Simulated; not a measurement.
## MgO: 5 runs along one coordinate

System: MgO (Immm, 2 atoms in the cell).
Method: DFT PBEsol, scalar-relativistic, plane waves, PAW, no spin polarisation.

The 5 runs differ only in the geometry, by a strain of the cell at fixed fractional positions. Against run 3, the strain is εxx = −0.02 η, εxy = η and εyy = −0.02 η. The structure derives from an entry of the Crystallography Open Database.

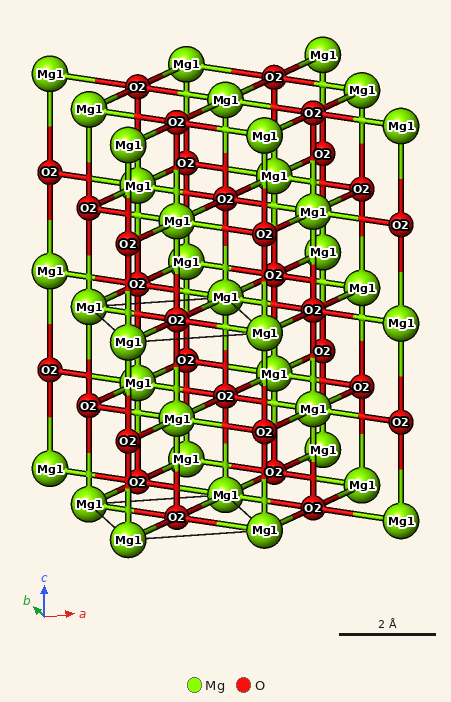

Figure 1. The structure of run 3 (ball-and-stick view of the cell 2 times as large as that of the calculation, set on its symmetry axes, repeated 2 × 2 × 2, seen slightly off an axis; atoms are numbered from 1 in the order of the input). An atom can appear more than once, as a periodic image.

**Input of run 3**
```yaml
crystal:
  lattice:
    - [0.0400340625, 2.13515, 2.13515]
    - [2.13515, 0.0400340625, 2.13515]
    - [2.1751840625, 2.1751840625, 0.0]
  atoms:
    - { symbol: Mg, position: [0.0, 0.0, 0.0] }
    - { symbol: O, position: [0.5, 0.5, 0.5] }
basis:
  ecutwfc: 420
kpoints:
  mp_grid: { grid: [10, 10, 10] }
hamiltonian:
  xc: pbesol
scf:
  occupations: { method: gaussian, width: 0.05 }
output:
  forces: true
  stress: true
  eigenvalues: true
```

Command:
```bash
dft run input.yaml --threads 1 --pin off --max-ram 2560MiB --backend cpu --events-out ev --progress --plain --runs-dir out
```

Run 2 differs from it as follows:
```diff
-    - [0.0400340625, 2.13515, 2.13515]
-    - [2.13515, 0.0400340625, 2.13515]
-    - [2.1751840625, 2.1751840625, 0.0]
+    - [0.026689375, 2.13515, 2.13515]
+    - [2.13515, 0.026689375, 2.13515]
+    - [2.161839375, 2.161839375, 0.0]
```

**Results, with one run withheld**

| run | strain parameter η (%) | free energy per atom, from the lowest run given (meV) | pressure (GPa) | gap on the mesh (eV) |
| --- | --- | --- | --- | --- |
| 1 | −4.3765 | 4.50 | −5.65 | 4.04 |
| 2 | −0.6252 | ? | ? | ? |
| 3 | 0.0000 | 0.00 | −5.70 | 4.09 |
| 4 | 1.2504 | 10.31 | −5.59 | 3.97 |
| 5 | 1.8757 | 17.42 | −5.51 | 3.91 |

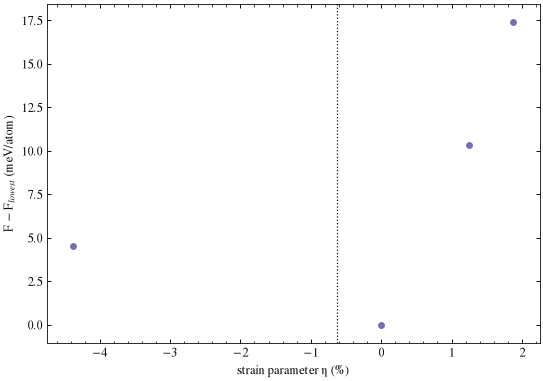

Figure 2. Free energy per atom of the runs given; the dotted line marks run 2.

Fit the runs given and predict run 2.

A quadratic polynomial in the coordinate, fitted to the 4 runs given, misses them by at most 0.01 meV per atom. With x = η + 0.3126, it reads F = −1.7778 + 5.1602 x + 1.6499 x² (meV per atom). At run 2 it gives −3.23 meV per atom, and the run itself gives −3.20. The fit has its minimum at η = −1.8764 %. The gap on the mesh lies between 3.91 eV (run 5) and 4.15 eV (run 2); run 2 has 4.15 eV. These are gaps of this functional on this mesh, which can miss the band edges; they aren't the measured gap.

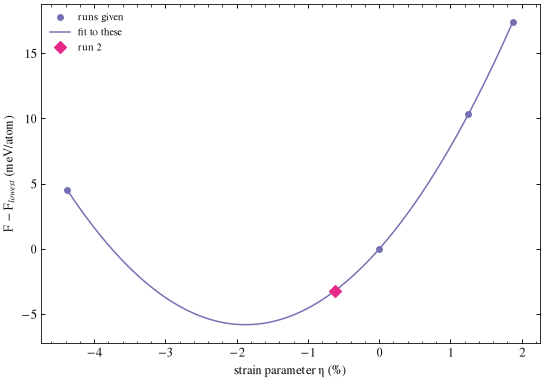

Figure 3. The fit and the withheld run.

**Output, shortened to warnings, some set-up lines, iterations and results (run 2)**
```
Basis set: ecut = 420 eV, 363 PW (Γ), exchange–correlation on 48×48×48 points (8 copies of the dense FFT grid, shifted against one another)
Symmetry: 8 space group operations
k-points: 171 of 1000
Initial density: superposition of atomic densities (neutral atoms: chi_scale 0, normalization atom), corrected by the library's trained network
[...]
SCF iter   1: F=—  HF=-2475.861170 eV  |F-HF|=—  |Δ(HF+E_count)|=         —  Δρ=1.40e-2  dr2=3.06e-2  ethr=1.77e-3  ⟨swp⟩=5.5  Hψ=11663  notcnv=0
SCF iter   2: F=—  HF=-2475.852951 eV  |F-HF|=—  |Δ(HF+E_count)|=   8.22e-3  Δρ=4.00e-3  dr2=3.10e-3  ethr=1.91e-4  ⟨swp⟩=2.0  Hψ=4083  notcnv=0
SCF iter   3: F=—  HF=-2475.852173 eV  |F-HF|=—  |Δ(HF+E_count)|=   7.78e-4  Δρ=6.18e-4  dr2=4.09e-5  ethr=1.94e-5  ⟨swp⟩=2.0  Hψ=2698  notcnv=0
SCF iter   4: F=—  HF=-2475.852164 eV  |F-HF|=—  |Δ(HF+E_count)|=   8.36e-6  Δρ=7.88e-5  dr2=6.87e-7  ethr=2.56e-7  ⟨swp⟩=2.1  Hψ=2702  notcnv=0
SCF iter   5: F=-2475.852164 eV  HF=-2475.852164 eV  |F-HF|=1.52e-9  |Δ(HF+E_count)|=   2.78e-7  Δρ=1.02e-5  dr2=1.01e-8  ethr=4.29e-9  ⟨swp⟩=2.6  Hψ=3365  notcnv=0
SCF iter   6: F=-2475.852164 eV  HF=-2475.852164 eV  |F-HF|=1.60e-10  |Δ(HF+E_count)|=   2.67e-9  Δρ=1.70e-6  dr2=2.61e-10  ethr=6.34e-11  ⟨swp⟩=2.0  Hψ=6780  notcnv=0
SCF 1 converged in 6 iterations: F = -2475.852164 eV  dr2 = 2.61e-10
SCF converged after 6 iterations
Free energy (F): -2475.852164 eV
Harris-Foulkes:  -2475.852164 eV  (|F-HF|=1.60e-10)
Internal energy: -2475.852164 eV  (E = F + TS)
E sigma→0 (E₀):  -2475.852164 eV
Fermi energy:    9.684252 eV
--- Per-component energies (eV) ---
  E_band       = -300.525234
  E_kinetic    = 253.806152
  E_local      = -1626.645552  (includes V_loc(G=0)·N_el)
  E_nonlocal   = 143.675045
  E_hartree    = 561.774542
  E_xc         = -103.515000
  E_vxc        = -133.359427  (∫ρ·V_xc dr)
  E_paw        = -433.161645  (= ΣΔE_a)
  E_vpaw       = -61.552869  (= ΣTr[D̂ρ^β])
  E_aug_tail   = 0.002448  (compensation charges beyond the density's cutoff)
  E_ewald      = -1271.882303
  E_core_change = 0.094150  (= ΣΔE_core)
  E_smearing   = -0.000000  (= −TS)
  E_closure    = 0.000000  (closes the sum)
  Σ components = -2475.852164   (vs F -2475.852164, Δ=0.00e0)
--- Forces (eV/Å), atoms counted from 1 ---
  atom   1  Mg     0.00000000     0.00000000     0.00000000
  atom   2  O      0.00000000     0.00000000    -0.00000000
  max |Σ_I F_I| component: 6.31e-30 eV/Å
--- Stress (GPa, compression-positive) ---
       -5.691559      -3.453302      -0.000000
       -3.453302      -5.691559       0.000000
       -0.000000      -0.000000      -5.812671
  P = ⅓ Tr σ = -5.7319 GPa (-57.319 kbar)
```

Time and hardware: 5 timed runs behind this (PBEsol single point; inputs of 2 atoms) took 2.5 to 2.6 s of wall time each (median 2.5 s), on one thread of Arm Neoverse V1. The hosts were shared with other jobs. The program was a development build.
